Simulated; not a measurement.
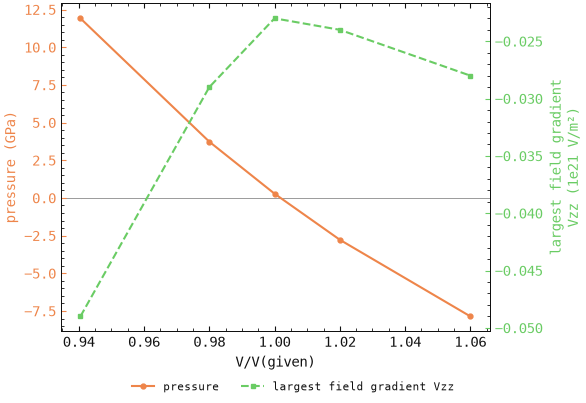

Caption: Pressure and largest field gradient Vzz against V/V(given) for Cu, space group I4/mmm (No. 139).

V(given) is 11.46 Å³/atom.

The pressure falls from 11.9 GPa at V/V(given) 0.941 to −7.9 GPa at 1.060, and changes sign near 1.002. The largest field gradient Vzz goes from −0.049 1e21 V/m² at V/V(given) 0.941 to −0.028 1e21 V/m² at 1.060, not monotonically, with a high of −0.023 1e21 V/m² at 1.000. The volume at zero pressure from a fit of the pressures is 11.5 Å³/atom. The bulk modulus from that fit is 162 GPa.

Computed with an electronic-structure code: periodic Kohn-Sham DFT of a crystal at fixed atoms, scaled to the stated factor times the given cell; pressure positive in compression. Level: r2SCAN.

method frozen-core PAW; relativity scalar; k mesh 18×18×18; occupations Fermi–Dirac; smearing width 0.05 eV; wave cutoff 500 eV; PAW set soft_2.

Cell as given: a = 2.461 Å, b = 2.461 Å, c = 2.461 Å, α = 108.22°, β = 108.22°, γ = 112.01°; 1 atom.

Note: PAW files made with PBE; no gap: field gradients move with the k mesh; the atomic fractions, and in a volume scan the shape, are frozen while scaling, which makes layered, chain and framework solids too stiff.

Timing: 5 timed runs behind this needed 12 to 30 s of wall time each (median 17 s), on one thread of AMD EPYC 7R43 (Zen 3). Launch command: `dft run input.yaml --threads 1 --pin off --max-ram 2048MiB --backend cpu --events-out ev --progress --plain --runs-dir out`. The hosts were shared, and the program was a development build.
